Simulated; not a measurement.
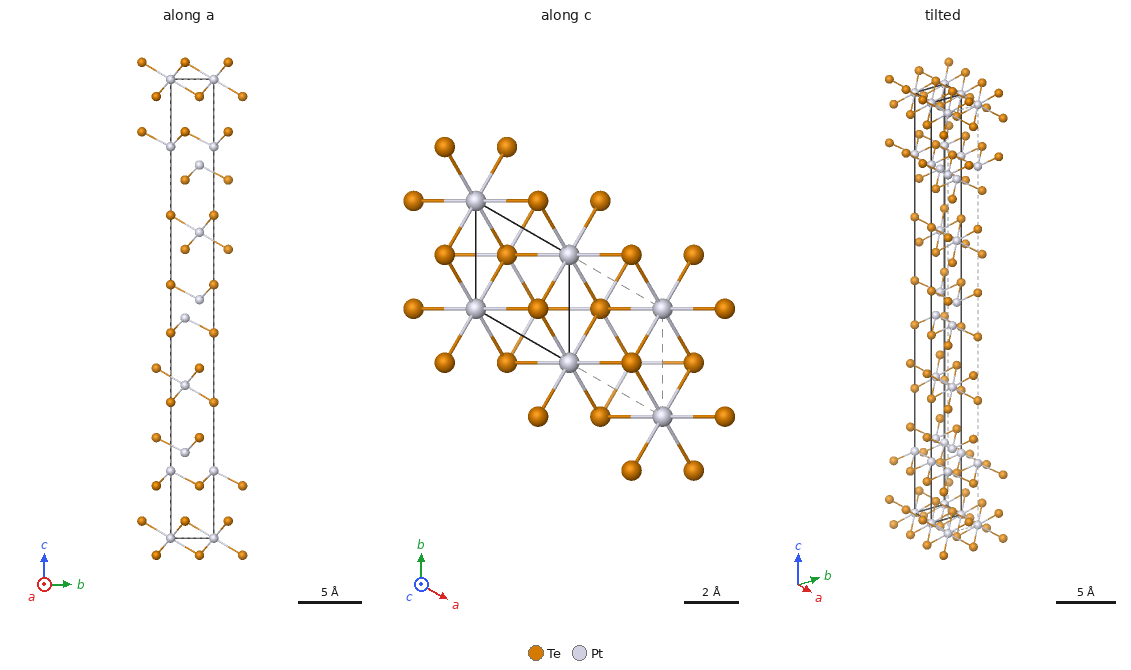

The figure gives a ball-and-stick picture of the atoms, viewed along the a axis, along the c axis and slightly off an axis. The picture spans 2×1×1 cells, one conventional unit cell being drawn with solid lines. Some atoms of the next cells are drawn as well.

Describe the arrangement of the atoms.

- The solid is Te4Pt3.
- It is rhombohedral (trigonal R), space group R-3m (No. 166).
- With Z = 3, the cell contains 12 Te, 9 Pt.
- Te is coordinated by three Pt in a trigonal pyramidal arrangement at about 2.6 to 2.7 Å. Pt takes two kinds of site: 3a with six Te in a distorted octahedral arrangement at about 2.7 Å; 6c with three Te in a trigonal pyramidal arrangement at about 2.6 Å. Not all metal-metal contacts are counted.
- The bonds build TePt and Te2Pt layers parallel to (001).

Origin of the cell: a structure as deposited in the Crystallography Open Database. The geometry comes from a coarse first relaxation with DFT r2SCAN, scalar-relativistic, plane waves, PAW.

Run time: the r2SCAN cell relaxation behind this (7 atoms in its input) took 1.7 min (wall time) on 2 threads of Intel Xeon Platinum 8375C (Ice Lake). The command was `dft run input.yaml --threads 2 --pin off --max-ram 5120MiB --backend cpu --events-out ev --progress --plain --runs-dir out`. The host was shared, and the program was a development build.
